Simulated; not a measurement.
The coordinates of a crystal:

```cif
data_structure
_symmetry_space_group_name_H-M 'P -3 m 1'
_symmetry_Int_Tables_number 164
_cell_length_a 2.6943
_cell_length_b 2.6943
_cell_length_c 26.5350
_cell_angle_alpha 90.000
_cell_angle_beta 90.000
_cell_angle_gamma 120.000
_cell_volume 166.81
loop_
_atom_site_label
_atom_site_type_symbol
_atom_site_symmetry_multiplicity
_atom_site_Wyckoff_symbol
_atom_site_fract_x
_atom_site_fract_y
_atom_site_fract_z
_atom_site_occupancy
Cu1 Cu 2 c 0.00000 0.00000 0.37383 1
Cu2 Cu 2 d 0.66667 0.33333 0.29000 1
Cu3 Cu 2 d 0.33333 0.66667 0.45793 1
```

Question: Describe what this structure looks like.

Answer: The element is copper. The cell holds six atoms. Cu takes three kinds of site: 2c with twelve Cu in a cuboctahedral arrangement at 2.69 to 2.72 Å; 2d with nine Cu at 2.69 to 2.71 Å; 2d with twelve Cu in a cuboctahedral arrangement at 2.69 to 2.72 Å. The contacts within bonding distance build Cu layers parallel to (001).

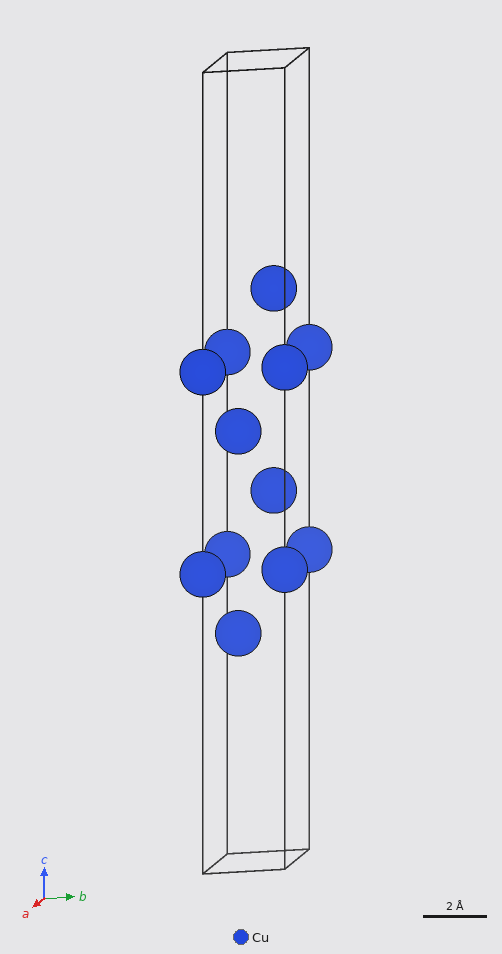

Spheres-only drawing of the structure, looking slightly off an axis. The simulation cell is drawn as a box. Colours: copper blue.

Starting structure: a structure listed in the Materials Project. The cell was then strained or its atoms displaced on purpose. An electronic-structure calculation with the program was run on it.

At this level of theory the run's own cell isn't at rest (stretched, at -10 GPa and forces up to 0.9 eV/Å), so its distances can differ from those at equilibrium, the more so the softer the solid.

Time and hardware: the PBEsol single point behind this (6 atoms in its input) took 37 s on 2 threads of Intel Xeon at 2.7 GHz, with a peak memory of 1.1 GiB. The command was `dft run input.yaml --threads 2 --pin off --max-ram 5120MiB --backend cpu --events-out ev --progress --plain --runs-dir out`. The host was shared, and the program was a development build.
